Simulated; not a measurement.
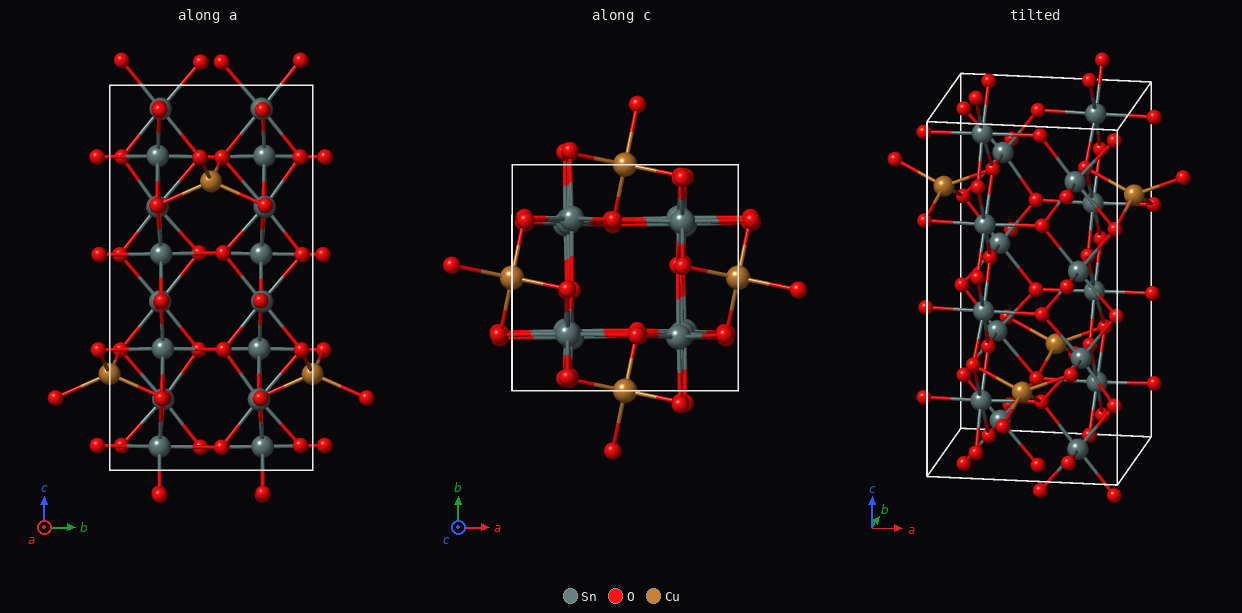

Ball-and-stick representation of a periodic structure, projected along the a axis, along the c axis and slightly off an axis. The frame is the drawn cell (a repeat of the simulation cell); atoms at its boundary are shown with their periodic copies. Some neighbours outside the box are added.

Caption:

The formula is CuSn8O16. Within 0.01 Å the space group is I-4 (No. 82), body-centred tetragonal. With Z = 2, the cell contains 2 Cu, 16 Sn, 32 O. Sn is linked to six O in a distorted octahedral arrangement. The Cu atoms are each bonded to four O. Some metal-metal contacts may not be counted. The bonds build a three-dimensional framework.

Provenance: a structure listed in the Materials Project, repeated into a supercell with a point defect put in. The atoms were relaxed in a fixed cell with DFT PBE, scalar-relativistic, plane waves, PAW.

Time and hardware: the PBE relaxation behind this (25 atoms in its input) took 78 s on 4 threads of Intel Xeon Platinum 8488C (Sapphire Rapids), with a peak memory of 1.7 GiB. The host was shared, and the program was a development build.
